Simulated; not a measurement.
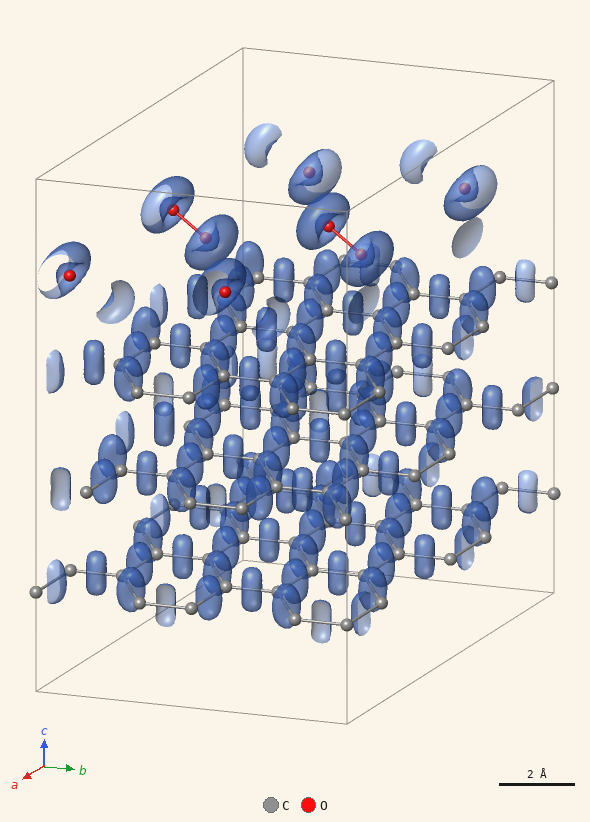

Figure. C₉O (slab). Isosurface of the electron localisation function at 0.8 (blue), seen at an oblique angle. Only the valence region is drawn (cores and ρ < 0.01 e/Å³ removed). Sticks mark near contacts.

Computed with DFT PBE+D3(BJ), scalar-relativistic, plane waves, PAW.

Core electrons are frozen (PAW), and the valence fields are smoothed inside the atomic spheres.

> Where are the electrons localised?

The ELF exceeds this value in 27 regions between bonded C–C atoms and two lobes on O, pointing away from the bonds (lone pairs, which may merge into one lobe), counted in one cell of 20 atoms. Counts are for one cell; the picture repeats the cell along the surface.

Values along some short contacts:
O–O (1.23 Å): the ELF peaks at about 0.75 between the atoms. C–C (1.42 Å): the ELF peaks at about 0.95 between the atoms.

> Does the calculation make it a metal, or give it a gap?

It is gapless in this calculation (a metal or semimetal).

Timing: the PBE+D3(BJ) relaxation behind this (20 atoms in its input) took 61 min on 2 threads of Intel Xeon at 2.5 GHz (Skylake/Cascade Lake), with a peak memory of 1.2 GiB. The host was shared, and the program was a development build.
